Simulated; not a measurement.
The calculation's input:

```
crystal:
  lattice:
    - [4.2739, 0.0, 0.0]
    - [-2.13695, 3.7013059732, 0.0]
    - [0.0, 0.0, 6.3517]
  atoms:
    - { symbol: Bi, position: [0.0, 0.0, 0.0050287113] }
    - { symbol: Te, position: [0.3333333333, 0.6666666667, 0.2463538678] }
    - { symbol: Br, position: [0.6666666667, 0.3333333333, 0.7486174209] }
basis:
  ecutwfc: 420
kpoints:
  mp_grid: { grid: [9, 9, 4] }
hamiltonian:
  xc: pbe
  pseudopotentials: { kind: paw }
scf:
  occupations: { method: gaussian, width: 0.05 }
output:
  forces: true
  stress: true
  eigenvalues: true
  write_density: true
  write_potential: true
  elf: true
  volumetric_format: npy
```

Launched as:

```sh
dft run input.yaml --threads 1 --pin off --max-ram 2048MiB --backend cpu --events-out ev --progress --plain --runs-dir out
```

Below, planes, directions and counts refer to the conventional cell (a = 4.27 Å, b = 4.27 Å, c = 6.35 Å, α = 90.00°, β = 90.00°, γ = 120.00°).

Space group P3m1; a cell that goes back to a database of computed crystals (as listed there, or changed since), not necessarily the ambient phase; not relaxed (largest force 1.8 eV/Å); computed pressure about 8 GPa in this cell.

Computed with an electronic-structure code, DFT PBE, scalar-relativistic, plane waves, PAW.

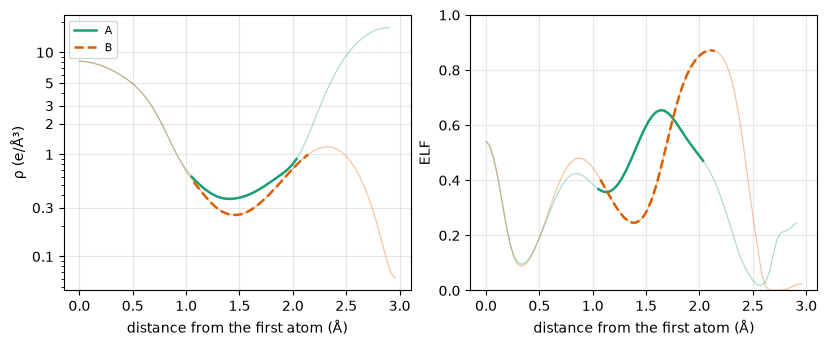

BiTeBr. Valence charge density (pseudo) and ELF along straight lines between neighbouring atoms. Thin, pale parts lie inside the atomic spheres.

In a PAW calculation such maps are meaningful between the atoms, not at the nuclei.

### Which curve belongs to which contact (Bi–Br and Bi–Te)? The first atom named is at distance zero.

Curve A: Bi–Te (2.90 Å): ρ at the midpoint is about 0.37 e/Å³; the ELF peaks at about 0.65 in the valence shell of Te, 1.3 Å from its nucleus, and drops to about 0.35 between the two atoms. Curve B: Bi–Br (2.96 Å): ρ is about 0.26 e/Å³ halfway; the ELF is about 0.25 at the midpoint.

Time and hardware: the PBE single point behind this (3 atoms in its input) took 25 s of wall time on one thread of Arm Neoverse N1, with a peak memory of 0.38 GiB. The host was shared with other jobs. The program was a development build.
